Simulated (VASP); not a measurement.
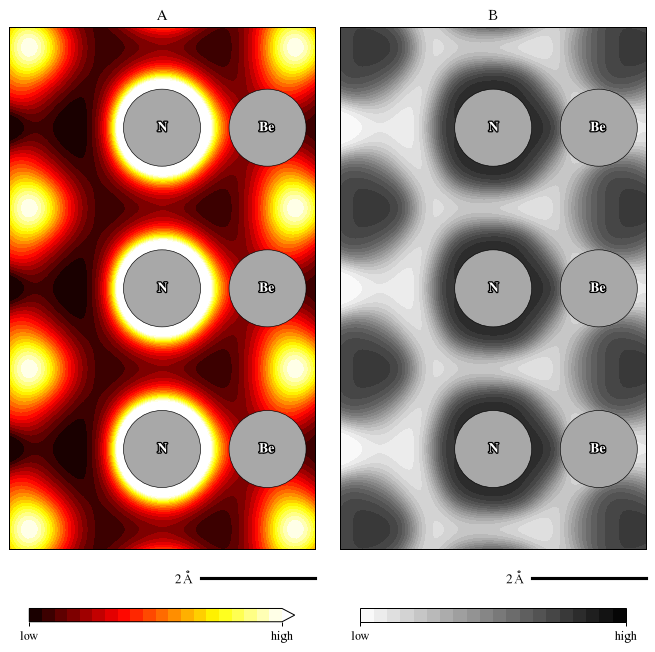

Be3N2: 2 fields on the (11̄0) plane of the conventional cell, with unlabelled colour scales. Grey discs cover the atomic cores.

Space group P-3m1; a cell that goes back to a database of computed crystals (as listed there, or changed since), not necessarily the ambient phase.

Method: Kohn-Sham DFT of a periodic cell, rev-vdW-DF2, VASP PAW PBE potentials, recommended in VASP 6.6.1.

Question: Which field does each panel show? The fields are: electron localisation function and valence pseudo-density.

Answer: Panel A: valence pseudo-density. Panel B: electron localisation function. From the grid: Be–N (1.85 Å): ρ at the midpoint is about 0.65 e/Å³; the ELF peaks at about 0.80 in the valence shell of N, 0.7 Å from its nucleus, and is about 0.80 at the midpoint.

The VASP run behind this (5 atoms in its input) took 42 s on one MPI rank of Intel Xeon Platinum 8488C (Sapphire Rapids). Command: `mpirun -np 1 vasp_std > vasp.out`. The host was shared with other jobs, which can slow a run.
